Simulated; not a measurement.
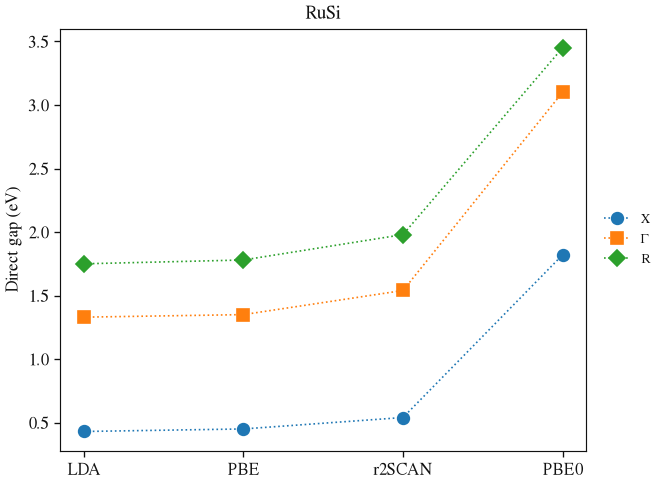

Direct gap at each named k point, by several methods on one cell of RuSi, space group P2_13, 8 atoms in the cell, relaxed with r2SCAN; cubic a = 4.705 Å. All runs are without spin-orbit coupling and carry no moments. The cell is at 5 GPa in PBE. The smallest gap is indirect or lies off these points.

```csv
method,program,X (eV),Γ (eV),R (eV)
LDA,unnamed code,0.43,1.33,1.75
PBE,unnamed code,0.45,1.35,1.78
r2SCAN,unnamed code,0.54,1.54,1.98
PBE0,unnamed code,1.82,3.10,3.45
```

Question: Estimate the HSE06 values. It was run as: HSE06, built-in PAW set, 4×4×4 k mesh, 420 eV cutoff, fixed occupations.

Answer: HSE06 screens off the long-range part of PBE0's exact exchange, so it lies between PBE and PBE0, here 0.70 eV under PBE0 at X. HSE06 gives 1.12 eV at X, 2.36 eV at Γ and 2.74 eV at R, which is +0.67 eV from PBE at X.

Question: Does HSE06 open these direct gaps by one amount over PBE?

Answer: The shifts are +0.67 eV at X, +1.01 eV at Γ and +0.96 eV at R, and at points that aren't plotted +0.92 eV (M): over the named points that both runs hold, a spread of 0.34 eV on a mean of 0.89 eV, so one shift doesn't describe them.

Question: How do the methods rank at X?

Answer: From low to high: LDA 0.43, PBE 0.45, r2SCAN 0.54, HSE06 1.12, PBE0 1.82 eV. Too close to rank are LDA against PBE.

Settings. LDA: built-in PAW set, 6×6×6 k mesh, 420 eV cutoff, fixed occupations. PBE: built-in PAW set, 6×6×6 k mesh, 420 eV cutoff, Fermi-Dirac smearing of 0.02 eV. r2SCAN: built-in PAW set, 6×6×6 k mesh, 500 eV cutoff, fixed occupations. PBE0: built-in PAW set, 4×4×4 k mesh, 420 eV cutoff, fixed occupations.

These are five of the 7 methods that were run on this cell. The cell comes from a database of computed structures, and whether it is the stable form of this composition wasn't checked. LDA, r2SCAN, HSE06 and PBE0: the PAW data sets were made with another functional. LDA, GGA and most meta-GGA functionals understate gaps. HSE06 and PBE0: the k mesh is thin for exact exchange. Over all k points computed the smallest gap is 0.21 eV in LDA, 0.24 eV in PBE, 0.29 eV in r2SCAN, 0.75 eV in HSE06 and 1.42 eV in PBE0.

Wall time of the runs with 8 atoms in the input: LDA single point, 5.8 s on 2 threads; PBE band structure, 9 s on 4 threads; r2SCAN single point, 11 s on 4 threads; PBE0 single point, 99 s on 4 threads; HSE06 single point, 1.7 min on 4 threads. They ran on AMD EPYC 7R13 (Zen 3) or Arm Neoverse V1. Launch command of the longest: `dft run input.yaml --threads 4 --pin off --max-ram 5529MiB --backend cpu --events-out ev --progress --plain --runs-dir out`. This isn't a like-for-like benchmark. The hosts were shared with other jobs. The program was a development build.
